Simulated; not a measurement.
System: LaAg.

Space group Pm-3m; the calculation finds a residual pressure of about 3 GPa at this fixed cell.

Input

```
crystal:
  lattice:
    - [3.76, 0.0, 0.0]
    - [0.0, 3.76, 0.0]
    - [0.0, 0.0, 3.76]
  atoms:
    - { symbol: La, position: [0.5, 0.5, 0.5] }
    - { symbol: Ag, position: [0.0, 0.0, 0.0] }
basis:
  ecutwfc: 420
  fft_grid_basis: typed
kpoints:
  mp_grid: { grid: [10, 10, 10] }
hamiltonian:
  xc: pbe
scf:
  occupations: { method: gaussian, width: 0.05 }
output:
  forces: true
  stress: true
  eigenvalues: true
  bader: true
  write_density: true
  volumetric_format: npy
  elf: true
```

Run with:

```sh
dft run input.yaml --threads 1 --pin off --max-ram 2560MiB --backend cpu --events-out ev --progress --plain --runs-dir out
```

The picture shows the conventional cell (a = 3.76 Å, b = 3.76 Å, c = 3.76 Å, α = 90.00°, β = 90.00°, γ = 90.00°).

All numbers below come from an electronic-structure code, DFT PBE, scalar-relativistic, plane waves, PAW.

### How does the converged density differ from a superposition of free atoms?

Ag–La (3.26 Å): Δρ is +0.02 e/Å³ at the midpoint.
- Over the whole cell, outside the masked cores, the largest gain, 0.03 e/Å³, lies 1.4 Å from a silver nucleus and 1.9 Å from a lanthanum one, and the largest loss, 0.03 e/Å³, lies 1.5 Å from a lanthanum nucleus.
- In all about 0.22 e an atom is rearranged against the free atoms.
- Bader charges: La +1.20 and Ag −1.20 e. Among metals such charges hang on how the charge between the atoms is shared out.

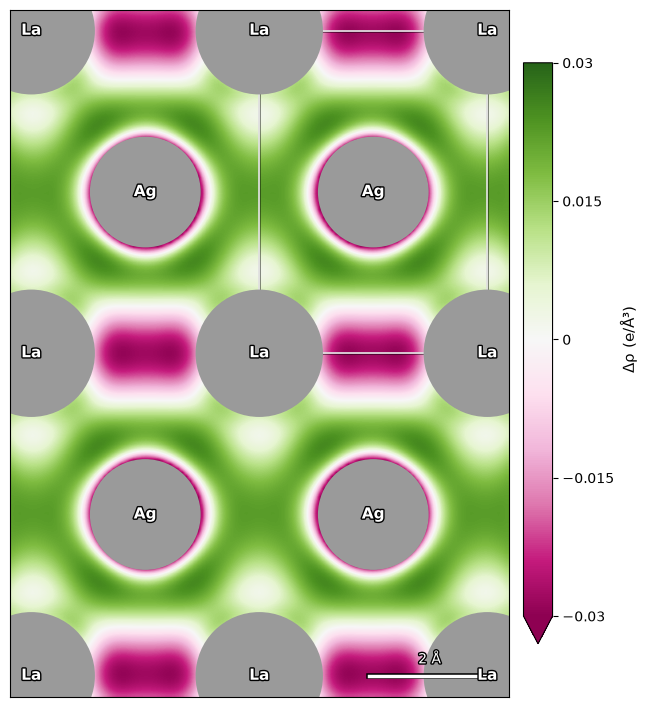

Computed deformation density: a map on the (011̄) plane of the conventional cell, with grey discs over the atomic cores.

Cores are masked to 1.0 Å (La) and 0.9 Å (Ag).

In a PAW calculation such maps are meaningful between the atoms, not at the nuclei.

Timing: the run behind this (2 atoms in its input) took 18 s of wall time on one thread of Intel Xeon Platinum 8259CL (Skylake/Cascade Lake), with a peak memory of 0.43 GiB. The host was shared with other jobs. The program was a development build.
